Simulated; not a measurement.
# Ti₂Co: what the fields show

Input

```
crystal:
  lattice:
    - [0.0, 3.4874130745, 3.4874130745]
    - [3.4874130745, 0.0, 3.4874130745]
    - [3.4874130745, 3.4874130745, 0.0]
  atoms:
    - { symbol: Ti, position: [0.625, 0.625, 0.625] }
    - { symbol: Ti, position: [0.125, 0.625, 0.625] }
    - { symbol: Ti, position: [0.625, 0.625, 0.125] }
    - { symbol: Ti, position: [0.625, 0.125, 0.625] }
    - { symbol: Co, position: [0.0, 0.0, 0.0], spin: 1.09 }
    - { symbol: Co, position: [0.25, 0.25, 0.25], spin: 1.09 }
basis:
  ecutwfc: 420
kpoints:
  mp_grid: { grid: [10, 10, 10] }
hamiltonian:
  xc: pbesol
scf:
  occupations: { method: gaussian, width: 0.1 }
output:
  forces: true
  stress: true
  eigenvalues: true
  populations: true
  write_density: true
  write_potential: true
  elf: true
  volumetric_format: npy
magnetization:
  spin_polarized: true
relax:
  adjacent_minimum: "off"
  f_tol: 0.01
  max_steps: 80
  cell: { stress_tol: 0.05 }
```

Launched as:

```sh
dft run input.yaml --threads 4 --pin off --max-ram 9216MiB --backend cpu --events-out ev --progress --plain --runs-dir out
```

Below, planes, directions and counts refer to the conventional cell (a = 6.98 Å, b = 6.98 Å, c = 6.98 Å, α = 90.00°, β = 90.00°, γ = 90.00°).

Space group Fd-3m; spin-polarised.

All numbers below come from DFT PBEsol, scalar-relativistic, plane waves, PAW.

Core electrons are frozen (PAW), and the valence fields are smoothed inside the atomic spheres.

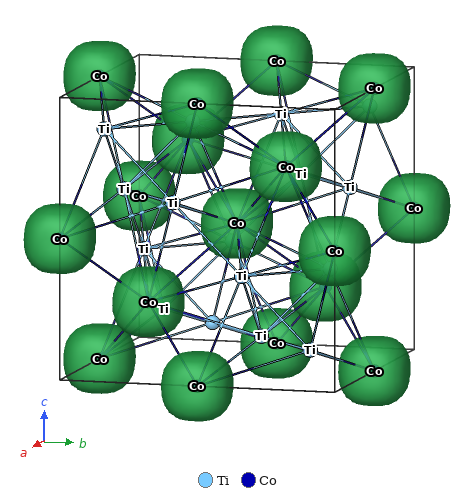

Figure 1. Isosurface of the spin density at +0.04 e/Å³ (green), seen slightly off an axis. Sticks mark near contacts.

> Which atoms carry the moments, and with what signs?

The largest spin moments sit on Co: +1.0 μB (×8) in one cell of 24 atoms: parallel main moments (a ferromagnetic arrangement) in this solution. The cell of the calculation (6 atoms) carries 1.9 μB of net spin moment.

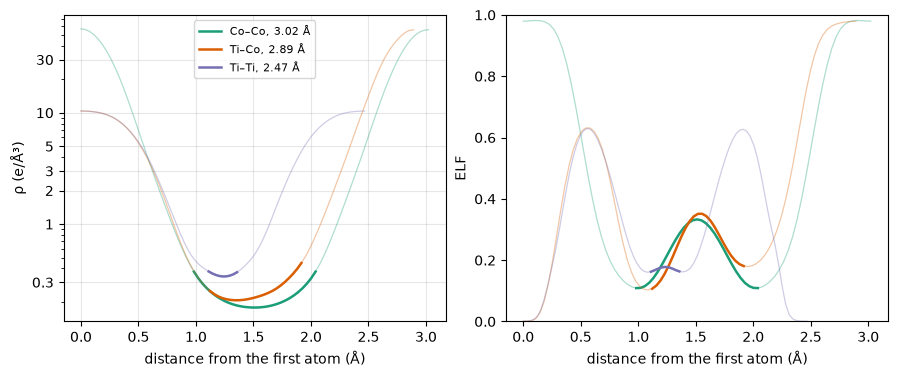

Figure 2. Valence electron density and ELF along straight lines between neighbouring atoms. Thin, pale parts lie inside the atomic spheres.

> Compare the contacts.

Co–Co (3.02 Å): the density is about 0.18 e/Å³ at the midpoint; the ELF is about 0.35 at the midpoint.
Ti–Co (2.89 Å): ρ is about 0.21 e/Å³ halfway; the ELF is about 0.35 at the midpoint.
Ti–Ti (2.47 Å): ρ is about 0.34 e/Å³ halfway; the ELF is about 0.20 at the midpoint; no localised pair shows between them.

> Does the calculation give a band gap?

It is metallic or semimetallic at this level of theory: no gap opens.
